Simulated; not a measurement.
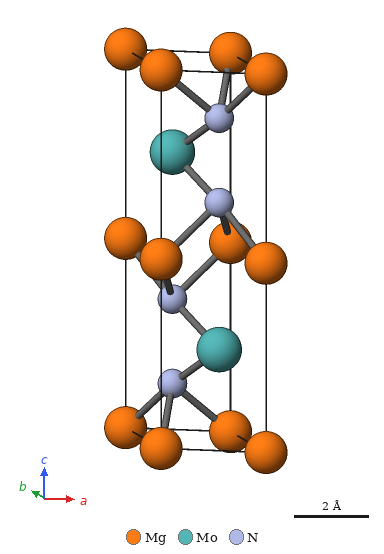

Crystal structure, ball-and-stick style, seen slightly off an axis. Atoms at the boundary of the conventional unit cell (the box) are drawn once for each face, edge or corner they touch.

Bonding distances used: Mg–N up to 2.76 Å, Mo–N up to 2.59 Å (cut-off distances).

Which compound is drawn?

Answer. MgMoN₂. The cell holds 2 Mg, 2 Mo, 4 N, counting shared atoms by their share.

What kind of lattice is this?

Answer. Primitive hexagonal.

Identify the space group.

Answer. P6_3/mmc (No. 194), with Mg on 2a, Mo on 2d and N on 4f.

Describe the connectivity.

Answer. The bonds build a three-dimensional framework.

Note that this is a measured structure from the Crystallography Open Database, scaled to 100.2 % of the listed volume, and that it hasn't been relaxed. It went into a calculation with the program.

At this level of theory the cell isn't at rest (compressed, at 14 GPa and force components up to 3.6 eV/Å), so its distances can differ from those at equilibrium, the more so the softer the solid.

Run time: the run behind this (8 atoms in its input) took 68 s on one thread (processor not recorded). The program was a development build.
